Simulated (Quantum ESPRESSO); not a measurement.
## TlCl: relaxation of cell and atoms (part 1 of 2)

System: TlCl (2 atoms in the cell).
Method: Kohn-Sham DFT of a periodic cell, PBEsol, SSSP 1.3 efficiency PBE, no spin polarisation (Quantum ESPRESSO 7.5).

The structure derives from an entry of the Crystallography Open Database.

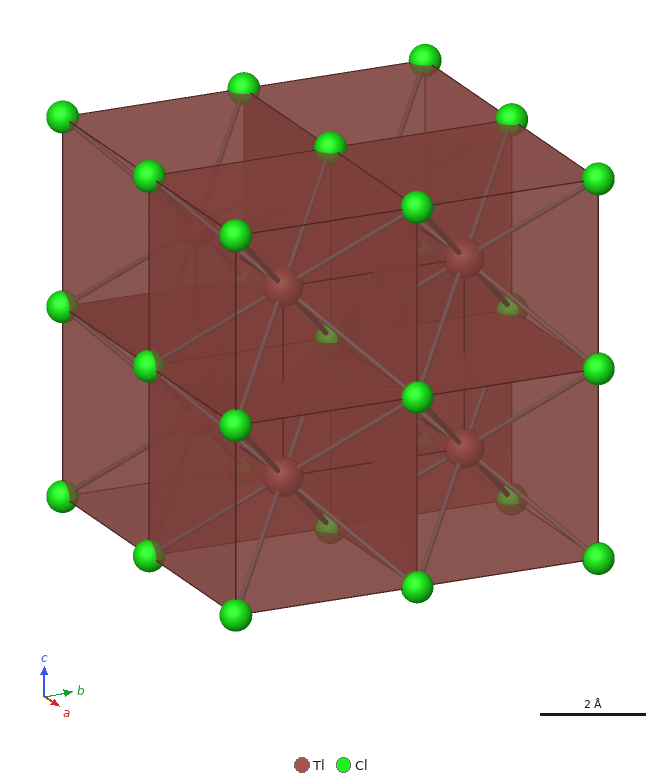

**Figure 1.** The input geometry (polyhedral view of the cell of the calculation, seen at an oblique angle; polyhedra are completed across the faces of the cell). An atom can appear more than once, as a periodic image.

Summary:

```json
{"quantity": "outcome", "value": "converged"}
{"quantity": "space group (tolerance 0.01 Å)", "value": "Pm-3m (221)"}
{"quantity": "electrons treated", "value": "20"}
{"quantity": "free energy", "value": "−2419.3062 eV"}
{"quantity": "Fermi energy", "value": "8.731 eV"}
{"quantity": "gap on the k-point mesh", "value": "2.19 eV"}
{"quantity": "pressure", "value": "4.84 GPa"}
{"quantity": "final volume", "value": "47.40 Å³"}
{"quantity": "largest force (length of the vector) at the end", "value": "under 0.001 eV/Å"}
{"quantity": "final cell", "value": "a = 3.619 Å, b = 3.619 Å, c = 3.619 Å, α = 90.00°, β = 90.00°, γ = 90.00°"}
{"quantity": "hardware", "value": "1 thread of Arm Neoverse V2, 24 GiB of memory available, shared host"}
{"quantity": "wall time", "value": "2.7 min"}
{"quantity": "peak memory", "value": "0.31 GiB"}
```

Further notes kept with the run: potentials made for another functional. Notes on the run: negative rho. Points of doubt noted for this run: potentials made for another functional. Spin–orbit coupling is left out, which matters for Tl.

The input:
```
&CONTROL
  calculation = 'vc-relax'
  prefix = 'pwscf'
  outdir = './tmp'
  pseudo_dir = './pseudo'
  tprnfor = .true.
  tstress = .true.
  disk_io = 'low'
  nstep = 40
  forc_conv_thr = 0.0004
  etot_conv_thr = 1d-05
/
&SYSTEM
  ibrav = 0
  nat = 2
  ntyp = 2
  ecutwfc = 63
  ecutrho = 506
  nbnd = 16
  input_dft = 'pbesol'
  occupations = 'smearing'
  smearing = 'fd'
  degauss = 0.00367493
/
&ELECTRONS
  conv_thr = 4d-10
  electron_maxstep = 120
  mixing_beta = 0.5
/
&IONS
  ion_dynamics = 'bfgs'
/
&CELL
  cell_dynamics = 'bfgs'
  press = 50
  press_conv_thr = 0.3
/
ATOMIC_SPECIES
Tl   204.3800 Tl_pbe_v1.2.uspp.F.UPF
Cl    35.4500 cl_pbe_v1.4.uspp.F.UPF
CELL_PARAMETERS angstrom
   3.8340000000    0.0000000000    0.0000000000
   0.0000000000    3.8340000000    0.0000000000
   0.0000000000    0.0000000000    3.8340000000
ATOMIC_POSITIONS crystal
Tl     0.0000000000    0.0000000000    0.0000000000
Cl     0.5000000000    0.5000000000    0.5000000000
K_POINTS automatic
7 7 7 0 0 0
```

Launch command:
```bash
OMP_NUM_THREADS=1 pw.x -in pw.in > pw.out
```

Log:
```
This program is part of the open-source Quantum ESPRESSO suite
     for quantum simulation of materials; please cite
         "P. Giannozzi et al., J. Phys.:Condens. Matter 21 395502 (2009);
         "P. Giannozzi et al., J. Phys.:Condens. Matter 29 465901 (2017);
         "P. Giannozzi et al., J. Chem. Phys. 152 154105 (2020);
          URL
     in publications or presentations arising from this work. More details at

     IMPORTANT: XC functional enforced from input :
     Exchange-correlation= PBESOL
                           (   1   4  10   8   0   0   0)
     Any further DFT definition will be discarded
     Please, verify this is what you really want

     Message from routine setup:
     using ibrav=0 with symmetry is DISCOURAGED, use correct ibrav instead

     G-vector sticks info
     --------------------
     sticks:   dense  smooth     PW     G-vecs:    dense   smooth      PW
     Sum        2093    1049    301                72791    25677    3959

     Using Slab Decomposition

     bravais-lattice index     =            0
     lattice parameter (alat)  =       7.2452  a.u.
     unit-cell volume          =     380.3233 (a.u.)^3
     number of atoms/cell      =            2
     number of atomic types    =            2
     number of electrons       =        20.00
     number of Kohn-Sham states=           16
     kinetic-energy cutoff     =      63.0000  Ry
     charge density cutoff     =     506.0000  Ry
     scf convergence threshold =      4.0E-10
     mixing beta               =       0.5000
     number of iterations used =            8  plain     mixing
     energy convergence thresh.=      1.0E-05
     force convergence thresh. =      4.0E-04
     press convergence thresh. =      3.0E-01
     Exchange-correlation= PBESOL
                           (   1   4  10   8   0   0   0)
     nstep                     =           40

     celldm(1)=   7.245210  celldm(2)=   0.000000  celldm(3)=   0.000000
     celldm(4)=   0.000000  celldm(5)=   0.000000  celldm(6)=   0.000000

     crystal axes: (cart. coord. in units of alat)
               a(1) = (   1.000000   0.000000   0.000000 )
               a(2) = (   0.000000   1.000000   0.000000 )
               a(3) = (   0.000000   0.000000   1.000000 )

     reciprocal axes: (cart. coord. in units 2 pi/alat)
               b(1) = (  1.000000  0.000000  0.000000 )
               b(2) = (  0.000000  1.000000  0.000000 )
               b(3) = (  0.000000  0.000000  1.000000 )

     PseudoPot. # 1 for Tl read from file:
     Tl_pbe_v1.2.uspp.F.UPF
     Pseudo is Ultrasoft + core correction, Zval = 13.0
     Generated by new atomic code, or converted to UPF format
     Using radial grid of  899 points,  6 beta functions with:
                l(1) =   0
                l(2) =   0
                l(3) =   1
                l(4) =   1
                l(5) =   2
                l(6) =   2
     Q(r) pseudized with  6 coefficients,  rinner =    1.100   1.100   1.100
                                                       1.100   1.100

     PseudoPot. # 2 for Cl read from file:
     cl_pbe_v1.4.uspp.F.UPF
     Pseudo is Ultrasoft + core correction, Zval =  7.0
     Generated by new atomic code, or converted to UPF format
     Using radial grid of  909 points,  6 beta functions with:
                l(1) =   0
                l(2) =   0
                l(3) =   1
                l(4) =   1
                l(5) =   2
                l(6) =   2
     Q(r) pseudized with  8 coefficients,  rinner =    1.300   1.300   1.300
                                                       1.300   1.300

     atomic species   valence    mass     pseudopotential
     Tl               13.00   204.38000     Tl( 1.00)
     Cl                7.00    35.45000     Cl( 1.00)

     48 Sym. Ops., with inversion, found

   Cartesian axes

     site n.     atom                  positions (alat units)
         1        Tl     tau(   1) = (   0.0000000   0.0000000   0.0000000  )
         2        Cl     tau(   2) = (   0.5000000   0.5000000   0.5000000  )

     number of k points=    20  Fermi-Dirac smearing, width (Ry)=  0.0037
                       cart. coord. in units 2pi/alat
        k(    1) = (   0.0000000   0.0000000   0.0000000), wk =   0.0058309
        k(    2) = (   0.0000000   0.0000000   0.1428571), wk =   0.0349854
        k(    3) = (   0.0000000   0.0000000   0.2857143), wk =   0.0349854
        k(    4) = (   0.0000000   0.0000000   0.4285714), wk =   0.0349854
        k(    5) = (   0.0000000   0.1428571   0.1428571), wk =   0.0699708
        k(    6) = (   0.0000000   0.1428571   0.2857143), wk =   0.1399417
        k(    7) = (   0.0000000   0.1428571   0.4285714), wk =   0.1399417
        k(    8) = (   0.0000000   0.2857143   0.2857143), wk =   0.0699708
        k(    9) = (   0.0000000   0.2857143   0.4285714), wk =   0.1399417
        k(   10) = (   0.0000000   0.4285714   0.4285714), wk =   0.0699708
        k(   11) = (   0.1428571   0.1428571   0.1428571), wk =   0.0466472
        k(   12) = (   0.1428571   0.1428571   0.2857143), wk =   0.1399417
        k(   13) = (   0.1428571   0.1428571   0.4285714), wk =   0.1399417
        k(   14) = (   0.1428571   0.2857143   0.2857143), wk =   0.1399417
        k(   15) = (   0.1428571   0.2857143   0.4285714), wk =   0.2798834
        k(   16) = (   0.1428571   0.4285714   0.4285714), wk =   0.1399417
        k(   17) = (   0.2857143   0.2857143   0.2857143), wk =   0.0466472
        k(   18) = (   0.2857143   0.2857143   0.4285714), wk =   0.1399417
        k(   19) = (   0.2857143   0.4285714   0.4285714), wk =   0.1399417
        k(   20) = (   0.4285714   0.4285714   0.4285714), wk =   0.0466472

     Dense  grid:    72791 G-vectors     FFT dimensions: (  54,  54,  54)

     Smooth grid:    25677 G-vectors     FFT dimensions: (  40,  40,  40)

     Initial potential from superposition of free atoms

     starting charge      19.9951, renormalised to      20.0000

     negative rho (up, down):  6.660E-02 0.000E+00
     Starting wfcs are   13 randomized atomic wfcs +    3 random wfcs

     Self-consistent Calculation

     iteration #  1     ecut=    63.00 Ry     beta= 0.50
     Davidson diagonalization with overlap
     ethr =  1.00E-02,  avg # of iterations =  6.4

     Threshold (ethr) on eigenvalues was too large:
     Diagonalizing with lowered threshold

     Davidson diagonalization with overlap
     ethr =  3.68E-04,  avg # of iterations =  3.1

     negative rho (up, down):  6.651E-02 0.000E+00

     total energy              =    -177.80012798 Ry
     estimated scf accuracy    <       0.07303554 Ry

     iteration #  2     ecut=    63.00 Ry     beta= 0.50
     Davidson diagonalization with overlap
     ethr =  3.65E-04,  avg # of iterations =  2.2

     negative rho (up, down):  6.607E-02 0.000E+00

     total energy              =    -177.81982839 Ry
     estimated scf accuracy    <       0.00715435 Ry

     iteration #  3     ecut=    63.00 Ry     beta= 0.50
     Davidson diagonalization with overlap
     ethr =  3.58E-05,  avg # of iterations =  3.6

     negative rho (up, down):  6.561E-02 0.000E+00

     total energy              =    -177.82088276 Ry
     estimated scf accuracy    <       0.00071458 Ry

     iteration #  4     ecut=    63.00 Ry     beta= 0.50
     Davidson diagonalization with overlap
     ethr =  3.57E-06,  avg # of iterations =  5.8

     negative rho (up, down):  6.559E-02 0.000E+00

     total energy              =    -177.82098947 Ry
     estimated scf accuracy    <       0.00001765 Ry

     iteration #  5     ecut=    63.00 Ry     beta= 0.50
     Davidson diagonalization with overlap
     ethr =  8.83E-08,  avg # of iterations =  4.3

     negative rho (up, down):  6.558E-02 0.000E+00

     total energy              =    -177.82099994 Ry
     estimated scf accuracy    <       0.00000171 Ry

     iteration #  6     ecut=    63.00 Ry     beta= 0.50
     Davidson diagonalization with overlap
     ethr =  8.55E-09,  avg # of iterations =  3.6

     negative rho (up, down):  6.558E-02 0.000E+00

     total energy              =    -177.82100068 Ry
     estimated scf accuracy    <       0.00000054 Ry

     iteration #  7     ecut=    63.00 Ry     beta= 0.50
     Davidson diagonalization with overlap
     ethr =  2.72E-09,  avg # of iterations =  2.1

     negative rho (up, down):  6.558E-02 0.000E+00

     total energy              =    -177.82100084 Ry
     estimated scf accuracy    <          1.5E-09 Ry

     iteration #  8     ecut=    63.00 Ry     beta= 0.50
     Davidson diagonalization with overlap
     ethr =  7.37E-12,  avg # of iterations =  8.2

     negative rho (up, down):  6.558E-02 0.000E+00

     total energy              =    -177.82100086 Ry
     estimated scf accuracy    <          7.8E-09 Ry

     iteration #  9     ecut=    63.00 Ry     beta= 0.50
     Davidson diagonalization with overlap
     ethr =  7.37E-12,  avg # of iterations =  3.0

     negative rho (up, down):  6.558E-02 0.000E+00

     total energy              =    -177.82100087 Ry
     estimated scf accuracy    <          7.0E-10 Ry

     iteration # 10     ecut=    63.00 Ry     beta= 0.50
     Davidson diagonalization with overlap
     ethr =  3.52E-12,  avg # of iterations =  2.0

     negative rho (up, down):  6.558E-02 0.000E+00

     End of self-consistent calculation

          k = 0.0000 0.0000 0.0000 (  3191 PWs)   bands (ev):

    -8.5260  -4.6330  -4.6330  -4.3840  -4.3840  -4.3840   0.6387   3.7321
     3.7321   3.7321  12.9129  12.9129  13.0196  13.0196  13.0196  17.6177

          k = 0.0000 0.0000 0.1429 (  3199 PWs)   bands (ev):

    -8.4801  -4.6302  -4.5993  -4.3999  -4.3999  -4.3826   0.4582   3.8108
     3.8108   3.8936  11.1559  12.7751  12.7751  13.0343  14.2998  18.6566

          k = 0.0000 0.0000 0.2857 (  3194 PWs)   bands (ev):

    -8.3728  -4.6238  -4.5260  -4.4353  -4.4353  -4.3793   0.0776   3.9962
     3.9962   4.3799   9.1074  12.2284  12.2284  13.3706  16.0636  17.9009

          k = 0.0000 0.0000 0.4286 (  3210 PWs)   bands (ev):

    -8.2821  -4.6187  -4.4712  -4.4632  -4.4632  -4.3767  -0.2059   4.1546
     4.1546   5.0891   7.5042  11.7974  11.7974  13.7606  16.7964  18.2706

          k = 0.0000 0.1429 0.1429 (  3213 PWs)   bands (ev):

    -8.4384  -4.6125  -4.5793  -4.4119  -4.4005  -4.3954   0.3858   3.4265
     3.8780   4.3644  10.8299  11.5066  12.6503  13.6877  15.1052  17.7255

          k = 0.0000 0.1429 0.2857 (  3201 PWs)   bands (ev):

    -8.3415  -4.6008  -4.5086  -4.4371  -4.4323  -4.3932   0.1751   3.3601
     4.0346   4.7558   9.1466  11.3485  12.3222  14.0039  16.5070  17.5808

          k = 0.0000 0.1429 0.4286 (  3225 PWs)   bands (ev):

    -8.2602  -4.5948  -4.4591  -4.4571  -4.4503  -4.3898  -0.0275   3.5973
     4.1667   4.9131   7.9751  11.2297  12.0250  14.1140  17.4652  18.1123

          k = 0.0000 0.2857 0.2857 (  3217 PWs)   bands (ev):

    -8.2696  -4.5708  -4.4487  -4.4384  -4.4288  -4.4209   0.3853   2.7825
     4.1223   4.6663   9.0791  10.6034  12.5185  14.5659  16.7339  17.0952

          k = 0.0000 0.2857 0.4286 (  3221 PWs)   bands (ev):

    -8.2104  -4.5577  -4.4498  -4.4364  -4.4189  -4.3911   0.4990   2.7620
     4.1003   4.1941   8.9541  10.4821  12.6451  14.3809  17.0517  17.1575

          k = 0.0000 0.4286 0.4286 (  3205 PWs)   bands (ev):

    -8.1700  -4.5393  -4.4430  -4.4414  -4.4169  -4.3326   1.2407   2.2972
     3.0032   4.2162   9.7886  10.1386  13.3601  13.8046  16.5496  16.8033

          k = 0.1429 0.1429 0.1429 (  3194 PWs)   bands (ev):

    -8.3999  -4.5766  -4.5766  -4.4126  -4.4126  -4.4056   0.3682   3.5196
     3.5196   4.6666  10.9019  11.3648  11.3648  14.8121  14.8121  18.4115

          k = 0.1429 0.1429 0.2857 (  3203 PWs)   bands (ev):

    -8.3106  -4.5705  -4.4985  -4.4511  -4.4236  -4.4056   0.2766   3.2964
     3.7420   4.8535   9.3819  10.9607  11.7056  14.5008  16.3287  17.5867

          k = 0.1429 0.1429 0.4286 (  3211 PWs)   bands (ev):

    -8.2361  -4.5652  -4.4819  -4.4402  -4.4307  -4.4037   0.1512   3.4505
     3.9363   4.7414   8.3606  10.5733  12.1536  14.4749  16.8023  17.7214

          k = 0.1429 0.2857 0.2857 (  3207 PWs)   bands (ev):

    -8.2397  -4.5316  -4.4658  -4.4524  -4.4362  -4.4114   0.5122   2.9088
     3.7779   4.6289   9.3851  10.2638  11.5058  14.9804  16.3342  17.5501

          k = 0.1429 0.2857 0.4286 (  3209 PWs)   bands (ev):

    -8.1812  -4.5186  -4.4880  -4.4426  -4.4191  -4.3865   0.6766   2.8531
     3.9199   4.0849   9.0230   9.8793  12.0222  14.8052  16.3800  16.8742

          k = 0.1429 0.4286 0.4286 (  3207 PWs)   bands (ev):

    -8.1363  -4.4977  -4.4760  -4.4659  -4.4289  -4.3315   1.4146   2.4500
     3.1077   3.9872   9.4143   9.6645  11.8696  14.3202  16.7107  16.7697

          k = 0.2857 0.2857 0.2857 (  3208 PWs)   bands (ev):

    -8.1708  -4.4905  -4.4905  -4.4397  -4.4397  -4.4143   0.8513   3.2205
     3.2205   4.3583   9.5088   9.5088  10.5902  16.0203  16.0203  16.4198

          k = 0.2857 0.2857 0.4286 (  3216 PWs)   bands (ev):
```
